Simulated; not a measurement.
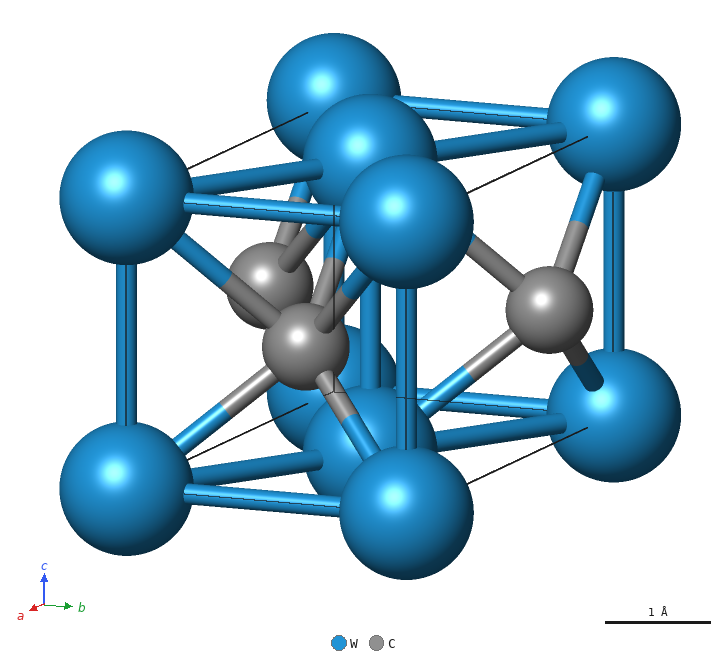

The crystal in a ball-and-stick representation, seen slightly off an axis. One conventional unit cell is framed, with atoms on its boundary repeated.

The lattice constants are a = 5.024 Å, b = 2.901 Å, c = 2.829 Å, α = 90.00°, β = 90.00°, γ = 90.00°.

### Which compound is drawn?

WC. The cell holds 2 W, 2 C, counting shared atoms by their share.

### Which of the Bravais lattices applies?

Base-centred monoclinic.

### What lies around C?

Each C has six W in a distorted trigonal prismatic arrangement at about 2.0 to 2.3 Å.

### How do the bonded atoms link up through the crystal?

The bonds build a three-dimensional framework.

Starting structure: a measured structure from the Crystallography Open Database. The cell was then strained or its atoms displaced on purpose. A calculation with the program used it as input.

At this level of theory the cell isn't at rest (force components up to 1.7 eV/Å), so its distances can differ from those at equilibrium, the more so the softer the solid.

Timing: the PBEsol single point behind this (2 atoms in its input) took 34 s (wall time) on one thread of Intel Xeon at 2.7 GHz, with a peak memory of 0.75 GiB. The host was shared, so the time is rough. The program was a development build.
